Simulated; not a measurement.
SnTe$_{2}$Pb and related structures: several calculations on one system

### Relaxation

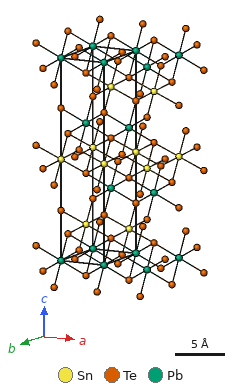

Starting structure of crystalline SnTe$_{2}$Pb (set up in R-3m). A ball-and-stick model of the conventional cell (3 times the calculation's cell), repeated 2 × 1 × 1 with one cell outlined, seen from a free direction. Lengths and directions refer to the drawn axes.

Computed with an electronic-structure code, DFT PBEsol, scalar-relativistic, plane waves, PAW.

The input:
```yaml
crystal:
  lattice:
    - [2.2822059927, 1.3176322443, 7.4586139763]
    - [-2.2822059927, 1.3176322443, 7.4586139763]
    - [0.0, -2.6352644885, 7.4586139763]
  atoms:
    - { symbol: Sn, position: [0.5, 0.5, 0.5] }
    - { symbol: Te, position: [0.24747241, 0.24747241, 0.24747241] }
    - { symbol: Te, position: [0.75252759, 0.75252759, 0.75252759] }
    - { symbol: Pb, position: [0.0, 0.0, 0.0] }
basis:
  ecutwfc: 420
kpoints:
  mp_grid: { grid: [9, 9, 9] }
hamiltonian:
  xc: pbesol
scf:
  occupations: { method: gaussian, width: 0.02 }
output:
  forces: true
  stress: true
  eigenvalues: true
  write_density: true
  write_potential: true
  elf: true
  volumetric_format: npy
relax:
  adjacent_minimum: "off"
  f_tol: 0.005
  max_steps: 80
  cell: { stress_tol: 0.05 }
```

Run as
```bash
dft run input.yaml --threads 4 --pin off --max-ram 9216MiB --backend cpu --events-out ev --progress --plain --runs-dir out
```

Question: Where does the relaxation end?

Answer: Over 3 accepted moves (4 points after the start) the energy falls by 7.9 meV per atom. Largest force component: 0.014 eV/Å at the start, under 0.0001 eV/Å at the end. Pressure: −1.75 GPa at the start and 0.00 GPa at the end. At 1 point the geometry stayed and the basis and grid were re-selected for the new cell (energy shift of 0.2 meV per atom at most each time). The largest moves relative to the cell, 0.004 Å, are those of Te2 and Te3. Te3 goes along +c. Pb and Sn stay in place. The drawn cell changes as follows: a = b 4.564 → 4.500 Å (−1.4 %), c 22.376 → 22.079 Å (−1.3 %); the volume changes by −4.1 %. Near-neighbour distances that change, for instance: Sn1–Te2 3.196 → 3.149 Å, Te2–Pb4 3.261 → 3.219 Å. The space group stays R-3m (No. 166). The run took roughly 90 core-seconds on a shared host.

Step by step:

```tsv
step	E − E(0), meV/atom	largest force component, eV/Å	pressure, GPa	volume, Å³/atom	note
0	0.00	0.0136	-1.75	33.643	
1	-7.19	0.0013	0.69	31.793	
2	-8.09	0.0003	-0.05	32.294	
3	-8.10	0.0001	0.00	32.260	
4	-7.89	0.0000	0.00	32.260	same geometry, new basis
```

The end point in the same view:

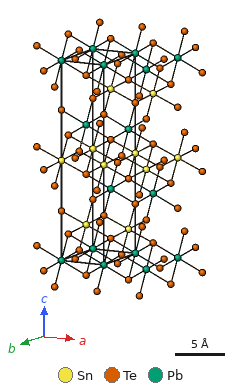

### Relaxation

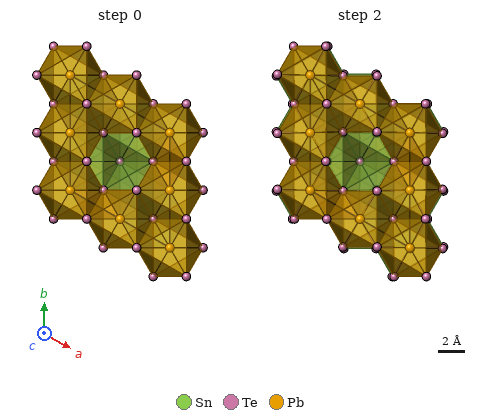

The structure of a defect cell of composition Sn4Te8Pb3 before (left) and after (right) a relaxation, at one scale.

Style: polyhedral. Shown: the conventional cell (3 times the calculation's cell), along the c axis. Lengths and directions refer to the drawn axes.

Case: Pb vacancy, atoms relaxed.

Theory: DFT PBEsol, scalar-relativistic, plane waves, PAW.

The input:
```yaml
crystal:
  lattice:
    - [4.4995024967, -7.793366933, 0.0]
    - [8.9990049934, 0.0, 0.0]
    - [4.4995024967, -2.5977889777, 7.3596680697]
  atoms:
    - { symbol: Sn, position: [0.0, 0.5, 0.5] }
    - { symbol: Sn, position: [0.5, 0.5, 0.5] }
    - { symbol: Sn, position: [0.0, 0.0, 0.5] }
    - { symbol: Sn, position: [0.5, 0.0, 0.5] }
    - { symbol: Te, position: [0.2527300855, 0.7527300855, 0.7418097435] }
    - { symbol: Te, position: [0.7527300855, 0.7527300855, 0.7418097435] }
    - { symbol: Te, position: [0.2527300855, 0.2527300855, 0.7418097435] }
    - { symbol: Te, position: [0.7527300855, 0.2527300855, 0.7418097435] }
    - { symbol: Te, position: [0.7472699145, 0.2472699145, 0.2581902565] }
    - { symbol: Te, position: [0.2472699145, 0.2472699145, 0.2581902565] }
    - { symbol: Te, position: [0.7472699145, 0.7472699145, 0.2581902565] }
    - { symbol: Te, position: [0.2472699145, 0.7472699145, 0.2581902565] }
    - { symbol: Pb, position: [0.0, 0.0, 0.0] }
    - { symbol: Pb, position: [0.5, 0.5, 0.0] }
    - { symbol: Pb, position: [0.0, 0.5, 0.0] }
basis:
  ecutwfc: 420
kpoints:
  mp_grid: { grid: [3, 3, 4] }
hamiltonian:
  xc: pbesol
scf:
  occupations: { method: gaussian, width: 0.1 }
output:
  forces: true
  stress: true
  eigenvalues: true
  write_density: true
  write_potential: true
  elf: true
  volumetric_format: npy
relax:
  adjacent_minimum: "off"
  f_tol: 0.02
  max_steps: 50
```

Command:
```bash
dft run input.yaml --threads 4 --pin off --max-ram 9216MiB --backend cpu --events-out ev --progress --plain --runs-dir out
```

**What changed between the two?**

The largest moves, 0.086 Å, are those of Te6, Te7, Te8, Te10, Te11 and Te12. Te10 goes along [2 −2 1]. Sn and Pb stay in place. The cell doesn't change. Among the contacts that change: Sn1–Te10 3.149 → 3.063 Å. Bond angles that change, for instance: Te6–Sn3–Te8 91.2° → 94.3°, Te6–Sn3–Te12 88.8° → 85.7°, Te7–Pb13–Te8 88.7° → 85.6°. After 2 geometry steps the energy has fallen by 43.4 meV per cell of the calculation. The largest force component goes from 0.13 to 0.013 eV/Å. The run took about 2.7 core-minutes on a shared host.

### Path

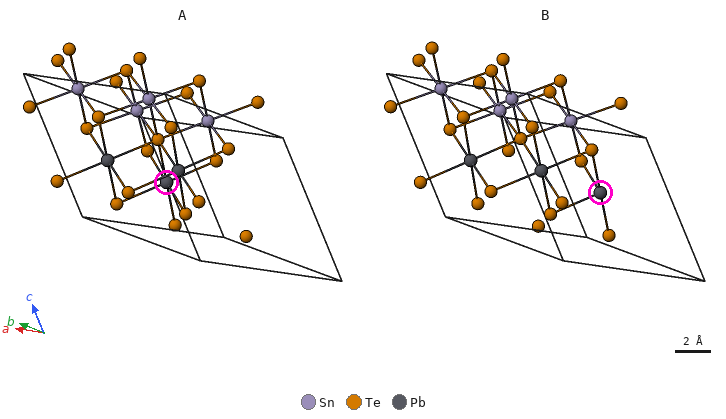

The two relaxed end points of a path for a defect cell of composition Sn₄Te₈Pb₃ with a Pb vacancy (15 atoms in the cell). The picture is a ball-and-stick view of the reduced simulation cell (origin moved), seen from a free direction. The moving atom is ringed, with any periodic copies. Lengths and directions refer to the drawn axes. Bonds to atoms that aren't drawn are left out.

Theory: DFT PBEsol, scalar-relativistic, plane waves, PAW.

Input
```yaml
crystal:
  lattice:
    - [4.4995024967, -7.793366933, 0.0]
    - [8.9990049934, 0.0, 0.0]
    - [4.4995024967, -2.5977889777, 7.3596680697]
  atoms:
    - { symbol: Sn, position: [0.0, 0.5, 0.5] }
    - { symbol: Sn, position: [0.5, 0.5, 0.5] }
    - { symbol: Sn, position: [0.0, 0.0, 0.5] }
    - { symbol: Sn, position: [0.5, 0.0, 0.5] }
    - { symbol: Te, position: [0.2527714854, 0.7527714854, 0.7413680747] }
    - { symbol: Te, position: [0.7595589555, 0.7457860947, 0.7352321208] }
    - { symbol: Te, position: [0.2457860947, 0.2595589555, 0.7352321208] }
    - { symbol: Te, position: [0.7594507411, 0.2594507411, 0.7350930984] }
    - { symbol: Te, position: [0.7472285146, 0.2472285146, 0.2586319253] }
    - { symbol: Te, position: [0.2404410445, 0.2542139053, 0.2647678792] }
    - { symbol: Te, position: [0.7542139053, 0.7404410445, 0.2647678792] }
    - { symbol: Te, position: [0.2405492589, 0.7405492589, 0.2649069016] }
    - { symbol: Pb, position: [0.0, 0.0, 0.0] }
    - { symbol: Pb, position: [0.5, 0.5, 0.0] }
    - { symbol: Pb, position: [0.0, 0.5, 0.0] }
basis:
  ecutwfc: 420
kpoints:
  mp_grid: { grid: [3, 3, 4] }
hamiltonian:
  xc: pbesol
scf:
  occupations: { method: gaussian, width: 0.1 }
output:
  forces: true
neb:
  images: 3
  f_tol: 0.05
  max_iterations: 60
  order_check: false
  final_atoms:
    - { symbol: Sn, position: [0.0, 0.5, 0.5] }
    - { symbol: Sn, position: [0.5, 0.5, 0.5] }
    - { symbol: Sn, position: [0.0, 0.0, 0.5] }
    - { symbol: Sn, position: [0.5, 0.0, 0.5] }
    - { symbol: Te, position: [0.2595589533, 0.7457860996, 0.7352321252] }
    - { symbol: Te, position: [0.7527714831, 0.7527714831, 0.741368072] }
    - { symbol: Te, position: [0.2594507367, 0.2594507367, 0.7350931009] }
    - { symbol: Te, position: [0.7457860996, 0.2595589533, 0.7352321252] }
    - { symbol: Te, position: [0.7404410467, 0.2542139004, 0.2647678748] }
    - { symbol: Te, position: [0.2472285169, 0.2472285169, 0.258631928] }
    - { symbol: Te, position: [0.7405492633, 0.7405492633, 0.2649068991] }
    - { symbol: Te, position: [0.2542139004, 0.7404410467, 0.2647678748] }
    - { symbol: Pb, position: [-0.5, 0.0, 0.0] }
    - { symbol: Pb, position: [0.5, 0.5, 0.0] }
    - { symbol: Pb, position: [0.0, 0.5, 0.0] }
  climbing: immediate
```

Launched with:
```bash
dft run input.yaml --threads 4 --pin off --max-ram 9216MiB --backend cpu --events-out ev --progress --plain --runs-dir out
```

### Predict the minimum-energy path and its barrier.

The two ends have the same energy, and the highest point, image 2, lies 1.12 eV above the start. It is a vacancy jump: a nearby atom moves into the empty site and leaves its own site empty. A Pb atom travels furthest, 4.50 Å from end to end, along −a, on a straight line. At the highest image its nearest neighbour (Te) is 2.95 Å away, against 3.22 Å at the start, and the surrounding atoms stand up to 0.58 Å off the mean of their end positions. The band converged in 7 iterations. The largest component of the band force went from 5 to 0.046 eV/Å. The climbing image converged on the top of the path. Its curvatures weren't checked.

Energies of the converged images:

```tsv
image	path (Å)	E (eV)
0	0.00	0.000
1	1.33	0.495
2	2.65	1.123
3	3.96	0.495
4	5.29	0.000
```

The geometry at the top of the path:

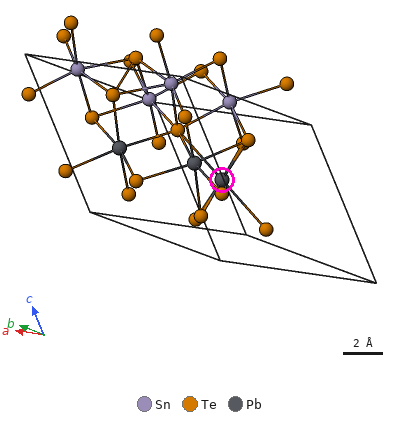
